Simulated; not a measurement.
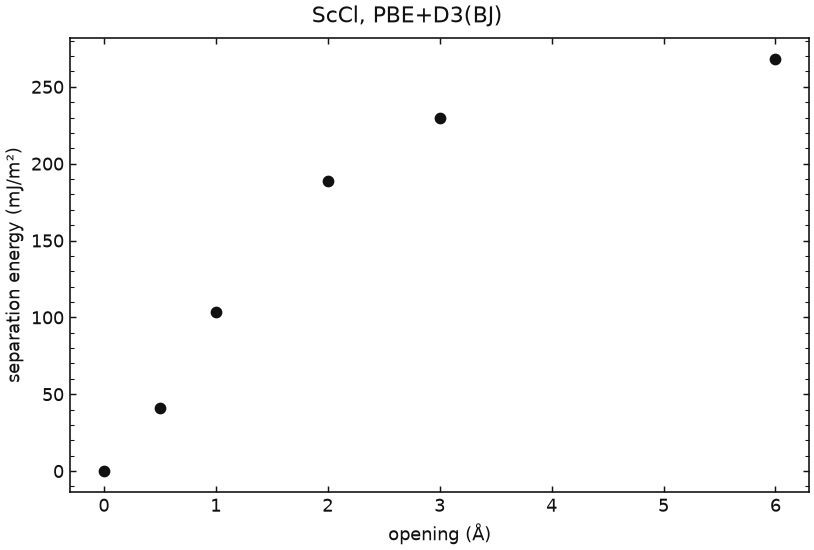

Separation energy against opening for ScCl, space group R-3m (No. 166).

The separation energy rises from 0.0 mJ/m² at opening 0.0 Å to 268.1 mJ/m² at 6.0 Å. The greatest sampled traction is 1.25 GPa. The opening at greatest traction is 0.5 Å. The spacing at cut is 3.04 Å.

Computed with an electronic-structure code: rigid opening of a crystal across a plane by lengthening cell vector c along the normal, one cut a cell, unrelaxed, by plane-wave density functional theory with PAW datasets, free energies less that of the undisturbed cell; scalar-relativistic. Level: PBE with D3(BJ), no spin polarisation.

wave cutoff 420 eV; k mesh 15×15×2; occupations Gaussian; smearing width 0.15 eV; k shift (0, 0, 0) (mesh steps); start relaxed; height of the cut 0 (fraction of cell vector c).

The given structure:
```xyz
12
Lattice="-3.4615 0.0000 0.0000 -1.7308 -2.9978 0.0000 0.0000 0.0000 26.3767" Properties=species:S:1:pos:R:3 pbc="T T T"
Sc   -3.4615   -1.9985    5.6577
Sc   -3.4615    0.0000   23.2422
Sc   -1.7308   -0.9993   14.4499
Sc   -3.4615   -1.9985   20.7181
Sc   -3.4615    0.0000   11.9258
Sc   -1.7308   -0.9993    3.1336
Cl   -3.4615   -1.9985   10.3126
Cl   -3.4615    0.0000    1.5204
Cl   -1.7308   -0.9993   19.1048
Cl   -3.4615   -1.9985   16.0632
Cl   -5.1923   -2.9978    7.2709
Cl   -1.7308   -0.9993   24.8554
```

Caveats: no spin polarisation, a magnetic state may lie lower.

Cost: 6 of the runs behind this (PBE+D3(BJ) single point; inputs of 12 atoms) took 30 to 39 s of wall time each (median 33 s), on 2 threads of Arm Neoverse V1. Launch command: `dft run input.yaml --threads 2 --pin off --max-ram 5120MiB --backend cpu --events-out ev --progress --plain --runs-dir out`. The hosts were shared with other jobs. The program was a development build.
